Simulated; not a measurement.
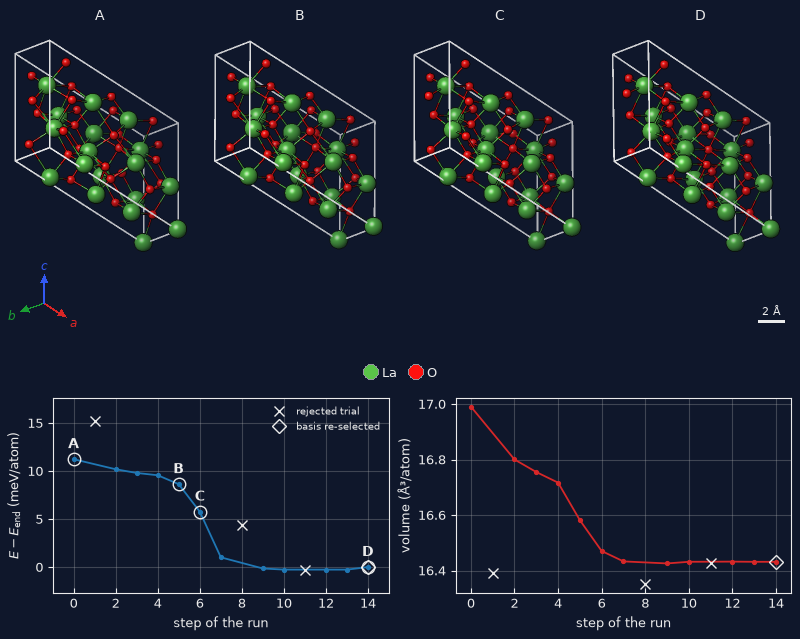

Frames of a relaxation of a crystal of La2O3 (built on the database structure type), marked on the history of the run. The picture is a ball-and-stick view of the conventional cell (2 times the calculation's cell) (origin shifted), seen from a free direction. Lengths and directions refer to the drawn axes.

These are results of DFT, r2SCAN, plane waves, PAW, not measurements.

Input file:
```yaml
crystal:
  lattice:
    - [7.3852060673, -1.9019133303, -0.008800673]
    - [7.3852060673, 1.9019133303, -0.008800673]
    - [-1.6615968595, 0.0, 9.0742681689]
  atoms:
    - { symbol: La, position: [0.3086364619, 0.3086364619, 0.8608228112] }
    - { symbol: La, position: [0.6335994445, 0.6335994445, 0.494251513] }
    - { symbol: La, position: [0.6913635381, 0.6913635381, 0.1391771888] }
    - { symbol: La, position: [0.0326364752, 0.0326364752, 0.8122767323] }
    - { symbol: La, position: [0.3664005555, 0.3664005555, 0.505748487] }
    - { symbol: La, position: [0.9673635248, 0.9673635248, 0.1877232677] }
    - { symbol: O, position: [0.1964047962, 0.1964047962, 0.6315805118] }
    - { symbol: O, position: [0.129299012, 0.129299012, 0.2890965] }
    - { symbol: O, position: [0.5245219073, 0.5245219073, 0.6565427014] }
    - { symbol: O, position: [0.17567526, 0.17567526, 0.9762280362] }
    - { symbol: O, position: [0.82432474, 0.82432474, 0.0237719638] }
    - { symbol: O, position: [0.8035952038, 0.8035952038, 0.3684194882] }
    - { symbol: O, position: [0.4754780927, 0.4754780927, 0.3434572986] }
    - { symbol: O, position: [0.870700988, 0.870700988, 0.7109035] }
    - { symbol: O, position: [0.5, 0.5, 0.0] }
kpoints:
  mp_grid: { grid: [6, 6, 4] }
hamiltonian:
  xc: r2scan
scf:
  occupations: { method: fermi_dirac, width: 0.02 }
relax:
  f_tol: 0.005
  cell: {}
```

**What happens along the run?**

After 10 accepted moves (14 points after the start) the energy has fallen by 11.2 meV per atom. The largest force component goes from 0.037 to 0.00019 eV/Å. Pressure: −1.25 GPa at the start and 0.01 GPa at the end. The line search rejected the trial steps at points 1, 8, 11 of the run, counted from 0. At 1 point the geometry stayed and the basis and grid were re-selected for the new cell (energy shift of 0.3 meV per atom at most each time). The largest moves relative to the cell, 0.71 Å, are those of O7 and O12. O7 goes along [−1 0 1]. Largest moves by element: O 0.71 Å, La 0.29 Å. Cell: a 14.770 → 14.019 Å (−5.1 %), b 3.804 → 3.936 Å (+3.5 %), c 9.225 → 9.164 Å (−0.7 %), β 100.4° → 102.9°. Volume −3.3 %. Among the contacts that change: La2–O14 3.704 → 2.726 Å, La4–O7 3.177 → 2.450 Å, La2–O12 2.951 → 3.675 Å, La4–O14 2.405 → 2.726 Å. New near contacts form: La2–O14 (3.70 → 2.73 Å), La5–O8 (3.70 → 2.73 Å). Among the angles between lasting bonds that change: La1–O14–La5 157.8° → 180.0°, La1–O7–La4 90.4° → 106.2°, La2–O7–La4 91.1° → 106.2°. The space group (tolerance 0.01 Å) goes from C2/m (No. 12) to P-3m1 (No. 164). Cost: 82 s on 1 × NVIDIA H100 80GB HBM3 with 2 threads of AMD EPYC 7R13 Processor (Zen 3), on a shared host, peak memory 1.4 GiB. Energy changes below include the shifts from bases selected anew. From step 0 to 5: O atoms move most (0.30 Å), volume −2.4 %, energy −2.6 meV per atom. From step 5 to 6: O atoms move most (0.19 Å), volume −0.7 %, energy −2.9 meV per atom. From step 6 to 14: O atoms move most (0.31 Å), volume −0.2 %, energy −5.8 meV per atom.

```tsv
step	E − E(0), meV/atom	largest force component, eV/Å	pressure, GPa	volume, Å³/atom	note
0	0.00	0.0367	-1.25	16.991	
1	3.93	0.3923	2.84	16.391	rejected
2	-1.05	0.0700	-0.04	16.800	
3	-1.43	0.0290	-0.16	16.755	
4	-1.67	0.0352	-0.12	16.717	
5	-2.61	0.1533	0.15	16.581	
6	-5.47	0.2571	0.49	16.470	
7	-10.22	0.1108	0.14	16.433	
8	-6.86	0.5208	0.93	16.350	rejected
9	-11.38	0.0317	0.04	16.426	
10	-11.50	0.0031	0.00	16.432	
11	-11.50	0.0148	0.02	16.429	rejected
12	-11.50	0.0095	0.00	16.432	
13	-11.50	0.0001	0.00	16.431	
14	-11.23	0.0002	0.01	16.431	same geometry, new basis
```
